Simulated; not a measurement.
# A series of single points on AlN

System: AlN (P6₃/mmc, 4 atoms in the cell).
Method: DFT LDA, scalar-relativistic, plane waves, PAW, no spin polarisation.

The 5 runs differ only in the geometry, by a strain of the cell at fixed fractional positions. Against run 3, the strain is εxx = η and εyy = η. The structure derives from a Materials Project entry.

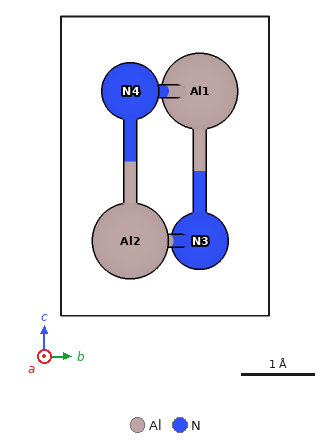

Figure 1. The structure of run 3 (ball-and-stick view of the cell of the calculation, along the a axis; atoms are numbered from 1 in the order of the input).

## Input of run 3
```yaml
crystal:
  lattice:
    - [3.3121157418, 0.0, 0.0]
    - [-1.6560578709, 2.8683763727, 0.0]
    - [0.0, 0.0, 4.124749555]
  atoms:
    - { symbol: Al, position: [0.3333333333, 0.6666666667, 0.75] }
    - { symbol: Al, position: [0.6666666667, 0.3333333333, 0.25] }
    - { symbol: "N", position: [0.3333333333, 0.6666666667, 0.25] }
    - { symbol: "N", position: [0.6666666667, 0.3333333333, 0.75] }
basis:
  ecutwfc: 420
kpoints:
  mp_grid: { grid: [9, 9, 6] }
hamiltonian:
  xc: lda
scf:
  occupations: { method: gaussian, width: 0.05 }
output:
  forces: true
  stress: true
  eigenvalues: true
```

Lattice vectors (Å) and fractional positions of run 3:
```
   3.312116    0.000000    0.000000
  -1.656058    2.868376    0.000000
   0.000000    0.000000    4.124750
Al  0.333333  0.666667  0.750000
Al  0.666667  0.333333  0.250000
N   0.333333  0.666667  0.250000
N   0.666667  0.333333  0.750000
```

Run 2 differs from it as follows:
```diff
-    - [3.3121157418, 0.0, 0.0]
-    - [-1.6560578709, 2.8683763727, 0.0]
+    - [3.2624340057, 0.0, 0.0]
+    - [-1.6312170028, 2.8253507271, 0.0]
```

## Results, with one run withheld

| run | strain parameter η (%) | free energy per atom, from the lowest run given (meV) | pressure (GPa) | gap on the mesh (eV) |
| --- | --- | --- | --- | --- |
| 1 | −3.0000 | 6.56 | 8.93 | 3.82 |
| 2 | −1.5000 | ? | ? | ? |
| 3 | 0.0000 | 0.00 | −6.06 | 3.43 |
| 4 | 1.5000 | 18.95 | −11.92 | 3.26 |
| 5 | 3.0000 | 49.85 | −16.88 | 3.10 |

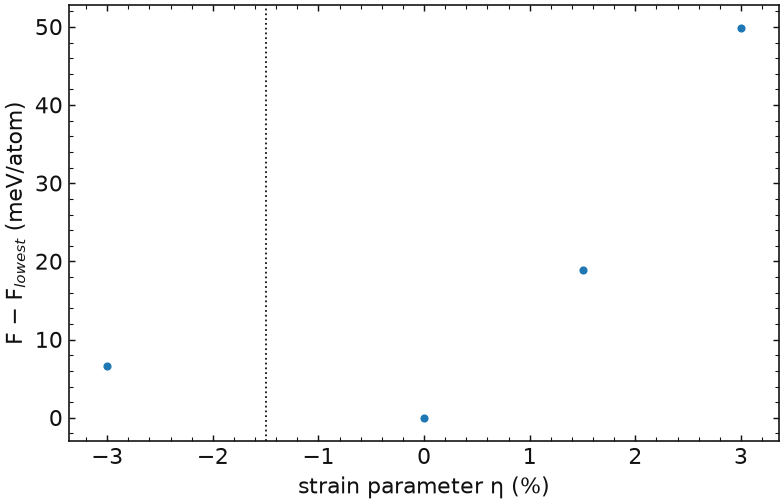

Figure 2. Free energy per atom of the runs given; the dotted line marks run 2.

What should run 2 give?

A quadratic polynomial in the coordinate, fitted to the 4 runs given, misses them by at most 0.63 meV per atom. With x = η − 0.3750, it reads F = 3.6294 + 9.585 x + 3.0904 x² (meV per atom). At run 2 it gives −3.48 meV per atom, and the run itself gives −4.90. The fit has its minimum at η = −1.1758 %. The gap on the mesh goes, without turning, from 3.82 eV in run 1 to 3.10 eV in run 5; run 2 has 3.61 eV. These are gaps of this functional on this mesh, which can miss the band edges; they aren't the measured gap.

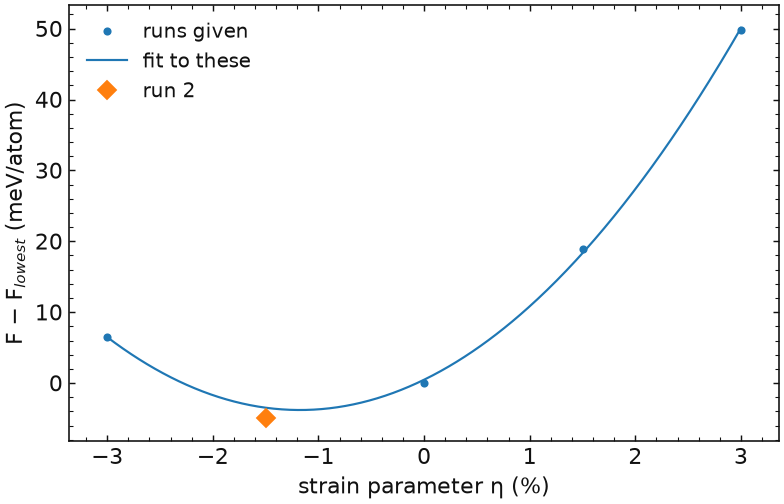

Figure 3. The fit and the withheld run.

## Output, shortened to warnings, some set-up lines, iterations and results (run 2)
```
Basis set: ecut = 420 eV, 745 PW (Γ)
Symmetry: 24 space group operations
k-points: 48 of 486
Initial density: superposition of atomic densities (neutral atoms: chi_scale 0, normalization atom), corrected by the library's trained network
[...]
SCF iter   1: F=—  HF=-1779.358474 eV  |F-HF|=—  |Δ(HF+E_count)|=         —  Δρ=7.19e-3  dr2=2.07e-2  ethr=1.77e-3  ⟨swp⟩=5.6  Hψ=3763  notcnv=0
SCF iter   2: F=—  HF=-1779.352730 eV  |F-HF|=—  |Δ(HF+E_count)|=   5.74e-3  Δρ=3.78e-3  dr2=2.62e-3  ethr=1.29e-4  ⟨swp⟩=2.7  Hψ=1461  notcnv=0
SCF iter   3: F=—  HF=-1779.351865 eV  |F-HF|=—  |Δ(HF+E_count)|=   8.64e-4  Δρ=1.33e-3  dr2=3.16e-4  ethr=1.64e-5  ⟨swp⟩=2.1  Hψ=875  notcnv=0
SCF iter   4: F=—  HF=-1779.351735 eV  |F-HF|=—  |Δ(HF+E_count)|=   1.31e-4  Δρ=2.07e-4  dr2=7.46e-6  ethr=1.97e-6  ⟨swp⟩=1.6  Hψ=708  notcnv=0
SCF iter   5: F=—  HF=-1779.351733 eV  |F-HF|=—  |Δ(HF+E_count)|=   1.88e-6  Δρ=9.72e-6  dr2=1.18e-8  ethr=4.66e-8  ⟨swp⟩=2.1  Hψ=927  notcnv=0
SCF iter   6: F=-1779.351733 eV  HF=-1779.351733 eV  |F-HF|=6.82e-13  |Δ(HF+E_count)|=  6.08e-10  Δρ=9.06e-7  dr2=1.55e-10  ethr=7.38e-11  ⟨swp⟩=1.5  Hψ=1853  notcnv=0
SCF 1 converged in 6 iterations: F = -1779.351733 eV  dr2 = 1.55e-10
SCF converged after 6 iterations
Free energy (F): -1779.351733 eV
Harris-Foulkes:  -1779.351733 eV  (|F-HF|=6.82e-13)
Internal energy: -1779.351733 eV  (E = F + TS)
E sigma→0 (E₀):  -1779.351733 eV
Fermi energy:    11.078833 eV
--- Per-component energies (eV) ---
  E_band       = 42.942956
  E_kinetic    = 323.463033
  E_local      = -427.330780  (includes V_loc(G=0)·N_el)
  E_nonlocal   = 114.171644
  E_hartree    = 149.821992
  E_xc         = -203.077025
  E_vxc        = -217.677106  (∫ρ·V_xc dr)
  E_paw        = -1123.946737  (= ΣΔE_a)
  E_vpaw       = -49.328099  (= ΣTr[D̂ρ^β])
  E_aug_tail   = 0.000182  (compensation charges beyond the density's cutoff)
  E_ewald      = -612.725564
  E_core_change = 0.271521  (= ΣΔE_core)
  E_smearing   = -0.000000  (= −TS)
  E_closure    = 0.000000  (closes the sum)
  Σ components = -1779.351733   (vs F -1779.351733, Δ=0.00e0)
--- Forces (eV/Å), atoms counted from 1 ---
  atom   1  Al     0.00000000     0.00000000     0.00000000
  atom   2  Al    -0.00000000    -0.00000000    -0.00000000
  atom   3  N      0.00000000    -0.00000000     0.00000000
  atom   4  N     -0.00000000     0.00000000    -0.00000000
  max |Σ_I F_I| component: 7.40e-17 eV/Å
--- Stress (GPa, compression-positive) ---
        1.584253      -0.000000      -0.000000
       -0.000000       1.584253       0.000000
       -0.000000      -0.000000      -0.657821
  P = ⅓ Tr σ = 0.8369 GPa (8.369 kbar)
```

Cost: 5 timed runs behind this (LDA single point; inputs of 4 atoms) took 1.4 to 2.2 s of wall time each (median 1.5 s), on one thread (processor not recorded). The program was a development build.
